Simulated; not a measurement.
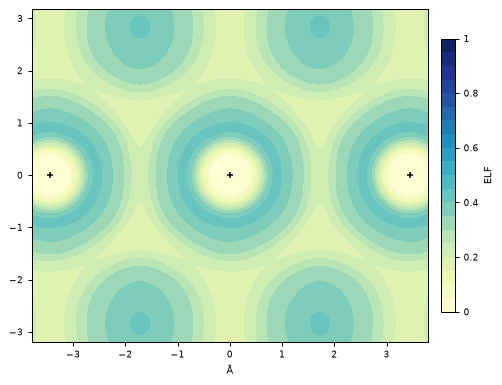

The electron localisation function on a plane through atoms (crosses mark nuclei in the plane).

Method: DFT r2SCAN, scalar-relativistic, plane waves, PAW.

Candidates:
A. Ti$_{2}$Co, a = 7.27 Å, b = 7.27 Å, c = 7.27 Å, α = 90.00°, β = 90.00°, γ = 90.00°. Space group Fd-3m; changed on purpose from its base cell (volume × 1.06); computed pressure about −5 GPa in this cell; spin-polarised.
B. Pb, a = 3.44 Å, b = 3.44 Å, c = 5.68 Å, α = 90.00°, β = 90.00°, γ = 120.00°. Space group P6₃/mmc; changed on purpose from its base cell (volume × 0.94, shape and atoms relaxed); computed pressure about 3 GPa in this cell.
C. CaC$_{2}$, a = 3.89 Å, b = 3.89 Å, c = 6.39 Å, α = 90.00°, β = 90.00°, γ = 90.00°. Space group I4/mmm; a structure from a database of computed crystals, not necessarily the ambient phase; not relaxed (largest force 0.6 eV/Å).

> Which candidate gave the map?

Candidate B: Pb on the (010) plane of the conventional cell, which holds Pb. Pb–Pb (3.44 Å): the ELF is about 0.20 at the midpoint (no localised pair shows between them).

Wall times: r2SCAN fixed-volume relaxation (2 atoms), 43 s; r2SCAN single point (2 runs, 3 to 6 atoms), 52 s to 2.7 min each. They ran on one thread of Arm Neoverse V1. The times give a sense of scale, and aren't a controlled comparison. The hosts were shared, and the program was a development build.
